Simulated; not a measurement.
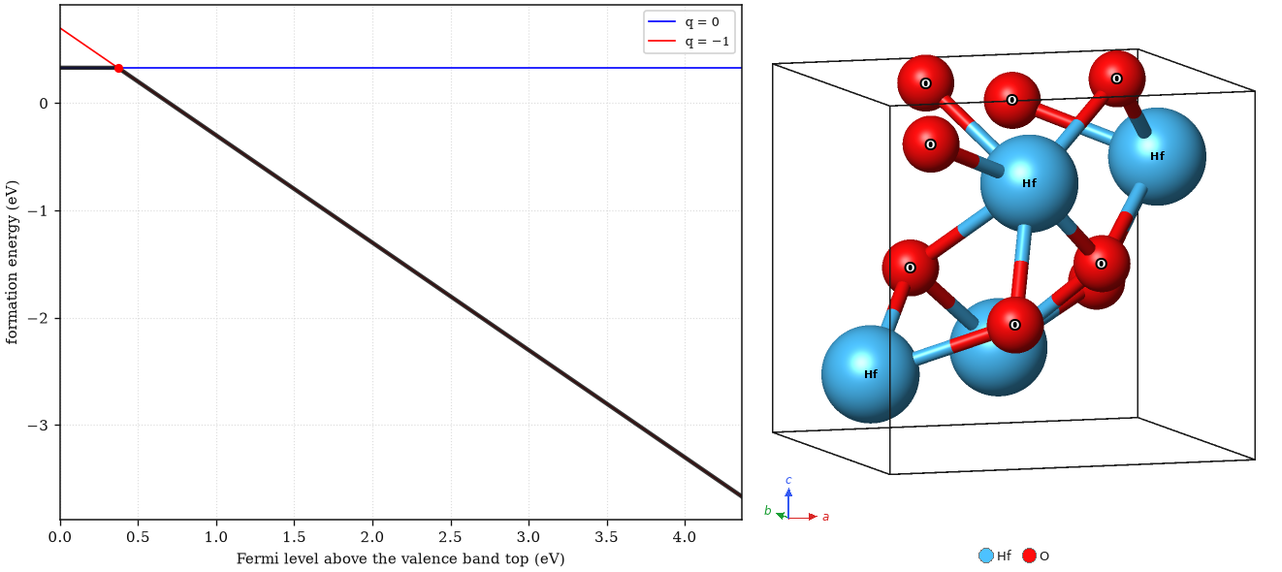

Formation energy of each charge state against the Fermi level for interstitial (added F) in HfO₂. The thick line follows the lowest charge state; the axis spans the host's computed gap. The cell is drawn beside the plot.

The stable charge changes at 0.37 eV (0/−1) above the valence band top. Of the charges run, the lowest is 0 at the valence band top, −1 at mid-gap and −1 at the conduction band bottom, 4.36 eV higher. With the Fermi level at mid-gap the formation energy is −1.5 eV against the elements' standard states.

Computed with an electronic-structure code: charge states of a point defect in a periodic supercell, each relaxed, energies over the elements' standard states with the Fermi level at the host's valence band top, point-charge and potential alignment terms added, no band filling term, levels over that top; plane waves with PAW datasets; energies extrapolated to zero smearing. Level: PBE, allowed.

host atoms in supercell 24; wave cutoff 420 eV; k mesh 2×2×2; occupations Gaussian; smearing width 0.01 eV; k shift (0.5, 0.5, 0.5) (mesh steps); start displacement 0.06 Å; defect kind interstitial; added element F; defect place (0.1667, 0.8333, 0.1667) (fraction of the host cell vector); host gap 4.364 eV; static dielectric xx yy zz (21.13, 26.96, 24.41).

Structure:
```xyz
12
Lattice="5.2938 0.0000 0.0000 0.0000 5.0692 0.0000 0.0000 0.0000 5.1010" Properties=species:S:1:pos:R:3 pbc="T T T"
Hf    0.1726    1.3499    1.2242
Hf    2.4743    1.3499    3.7747
Hf    2.8195    3.7193    1.2242
Hf    5.1212    3.7193    3.7747
O     1.9344    0.3427    1.9547
O     0.7125    0.3427    4.5052
O     3.8602    2.3460    2.4990
O     4.0805    2.3460    5.0495
O     1.4336    2.7232    5.0495
O     1.2133    2.7232    2.4990
O     4.5813    4.7265    1.9547
O     3.3594    4.7265    4.5052
```

Limits of the calculation: charged cell in a neutralising background; coarse k mesh; potential alignment in doubt; random start near the defect, other minima possible; small supercell.

Wall time of the runs: PBE single point (24 atoms), 8.6 s on 4 threads of Arm Neoverse V1; PBE relaxation (2 runs, 25 atoms), 26 s to 2.9 min each on 4 threads of Intel Xeon 6975P-C (Granite Rapids). Launch command: `dft run input.yaml --threads 4 --pin off --max-ram 10240MiB --backend cpu --events-out ev --progress --plain --runs-dir out`. Each time covers all that its run computed. The machines were shared with other jobs. The program was a development build.
